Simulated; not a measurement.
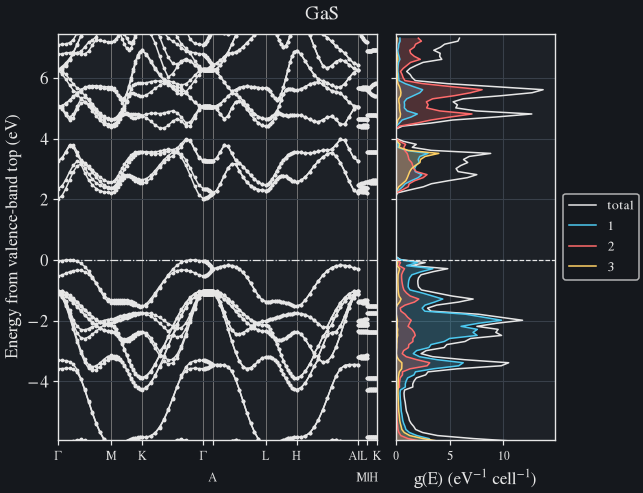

Band structure and density of states. Energies are counted from the top of the valence band. The partial curves are projected on Löwdin-orthogonalised atomic shells.

Structure: GaS, space group P6_3/mmc, 8 atoms in the cell.

Level of theory: DFT PBE, scalar-relativistic, plane waves, PAW, no spin polarisation, 12×12×2 k mesh.

**Assign each number in the legend. The candidates: Ga 4p, Ga 4s, S 3p.**

1 is S 3p; 2 is Ga 4p; 3 is Ga 4s.

**What does the band structure say about the gap?**

A semiconductor. The gap along this path is 2.02 eV, from the valence-band top between Γ and M to the conduction-band bottom at Γ; the smallest direct gap, at Γ, is only slightly larger at 2.06 eV.

Time and hardware: a run of the PBE single point behind this took 4.8 min of wall time on one thread of Intel Xeon Platinum 8259CL (Skylake/Cascade Lake). Shared host; development build.
